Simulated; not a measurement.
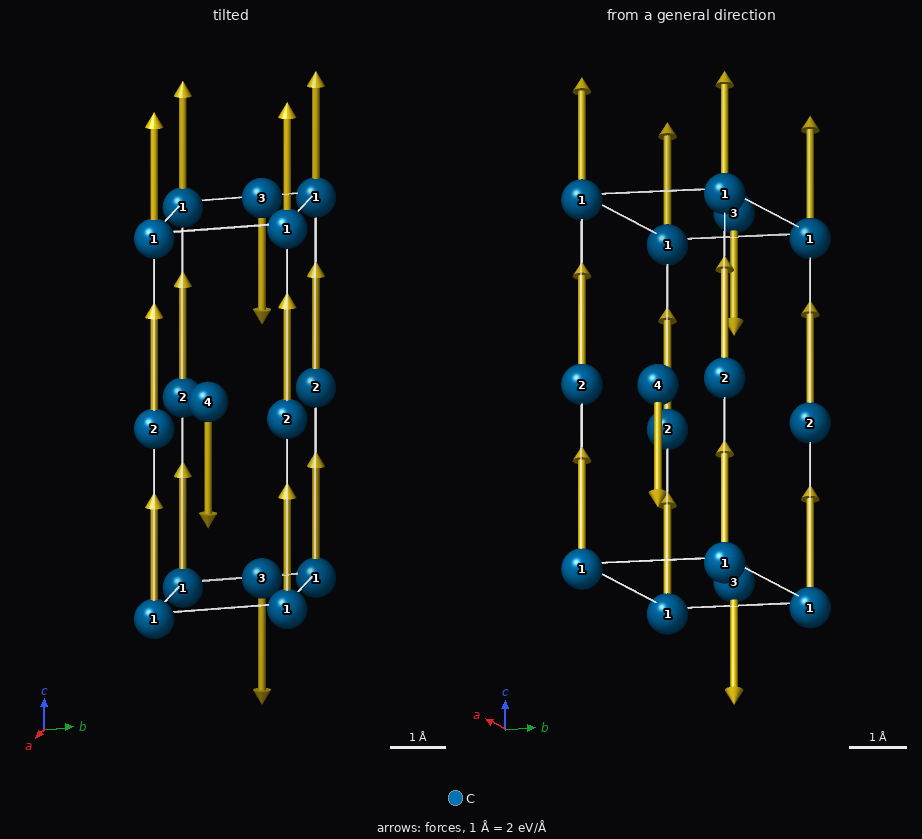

This spheres-only model is shown slightly off an axis and from a general direction. The simulation cell is drawn as a box. The arrows are the computed forces on the atoms.

System: C. Setup: unnamed code, DFT PBE, scalar-relativistic, plane waves, PAW; plane-wave cutoff 420 eV, k-grid 21×21×6, Gaussian smearing of 0.1 eV, no spin polarisation.

> Could this be the end point of a relaxation?

No. The atoms still feel forces of up to about 4.1 eV/Å, far above a usual threshold of 0.01 to 0.03 eV/Å.

> Where does the largest force act?

All C atoms, about 4.1 eV/Å.

It goes back to a structure as deposited in the Crystallography Open Database. The cell was then strained or its atoms displaced on purpose. A calculation with the program used it as input.

Run time: the PBE single point behind this (4 atoms in its input) took 8.8 s on one thread (processor not recorded). The program was a development build.
